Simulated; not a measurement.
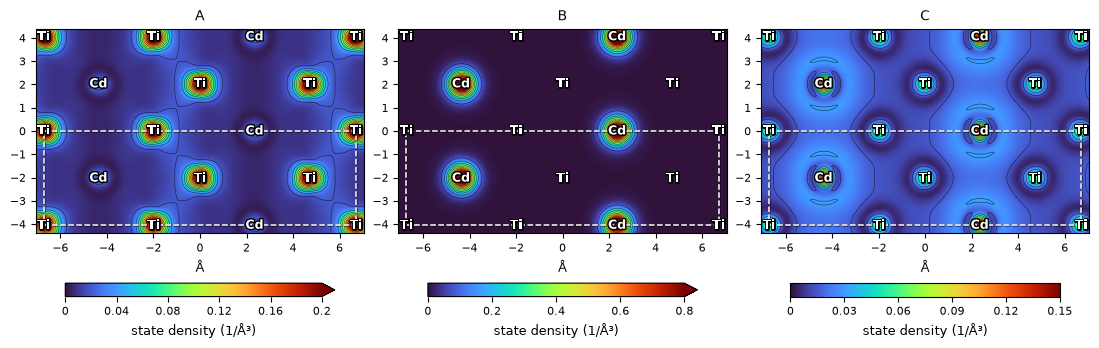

Ti$_{2}$Cd: densities of the states in three energy windows, on the (11̄0) plane of the conventional cell.

Space group I4/mmm.

The calculation used DFT PBE, scalar-relativistic, plane waves, PAW.

In a PAW calculation such maps are meaningful between the atoms, not at the nuclei.

### The windows, about the Fermi level, are −9.7 to −6.4 eV, −6.4 to −3.2 eV and −1.2 to 0.0 eV. Which panel shows which?

Panel A: −1.2 to 0.0 eV, the filled states just under the Fermi level, mainly Ti 3d (95 %).
Panel B: −9.7 to −6.4 eV, the lower third of the occupied valence band, mainly Cd 4d (95 %).
Panel C: −6.4 to −3.2 eV, the middle third of the occupied valence band, mainly Ti 4s (45 %), Cd 5s (40 %) and Ti 3d (10 %).
The characters are Löwdin shares on a minimal set of atomic orbitals.

Cost of the run: 20 s on 1 thread of Arm Neoverse N1, on a shared host, peak memory 0.45 GiB.
